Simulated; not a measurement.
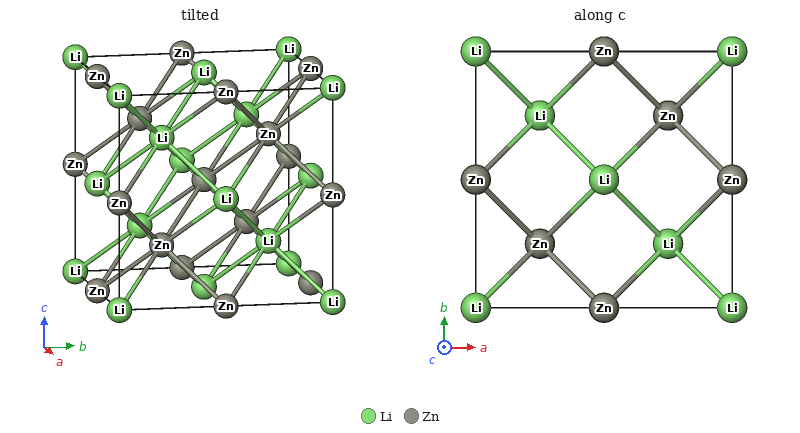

The figure gives a ball-and-stick picture of the atoms, viewed slightly off an axis and along the c axis. The frame is the conventional unit cell; atoms at its boundary are shown with their periodic copies. Cell: a = 6.16 Å, b = 6.16 Å, c = 6.16 Å, α = 90.00°, β = 90.00°, γ = 90.00°.

Provenance: a structure as deposited in the Crystallography Open Database. Earlier steps of the study may have refined or changed the cell and positions. It was run through an electronic-structure code as a DFT input.

Q: Summary of the structure:

A: The stoichiometry is LiZn. The symmetry is that of Fd-3m (No. 227), on a face-centred cubic lattice. One cell contains 8 Li, 8 Zn, 16 atoms in all. Each Li atom is coordinated by four Li and four Zn in a cubic arrangement (about 2.7 Å to Li, 2.7 Å to Zn). Around each Zn lie four Li and four Zn in a cubic arrangement (about 2.7 Å to Li, 2.7 Å to Zn). The bonds build a three-dimensional framework.

Computational set-up: DFT PBE, scalar-relativistic, plane waves, PAW, E_cut = 420 eV, k-points about 0.15 Å⁻¹ apart, Gaussian smearing of 0.1 eV, no spin polarisation.

Q: Metal or not?

A: A metal: bands cross the Fermi level.

Q: State the Bader charges by element.

A: Li +0.82 e; Zn -0.82 e.

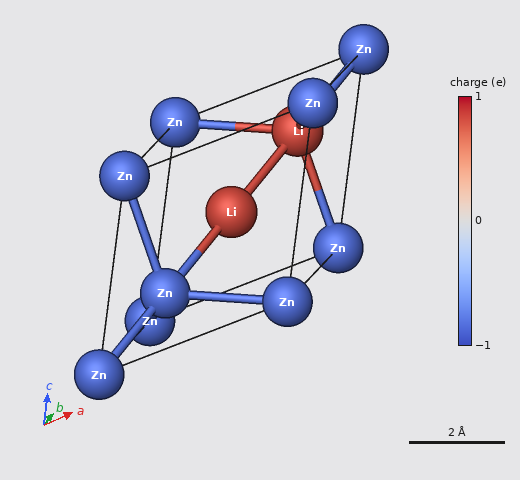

The atoms coloured by those charges. The run's cell of 4 atoms is drawn, so axes and origin can differ from the first picture.

Q: Is the structure in equilibrium?

A: Yes. All forces vanish to within 0.01 eV/Å. The pressure is 0.0 GPa, close to zero.

Timing: the PBE single point behind this (4 atoms in its input) took 47 s (wall time) on one thread of Intel Xeon Platinum 8375C (Ice Lake), with a peak memory of 0.47 GiB. Command: `dft run input.yaml --threads 1 --pin off --max-ram 2560MiB --backend cpu --events-out ev --progress --plain --runs-dir out`. The host was shared, and the program was a development build.
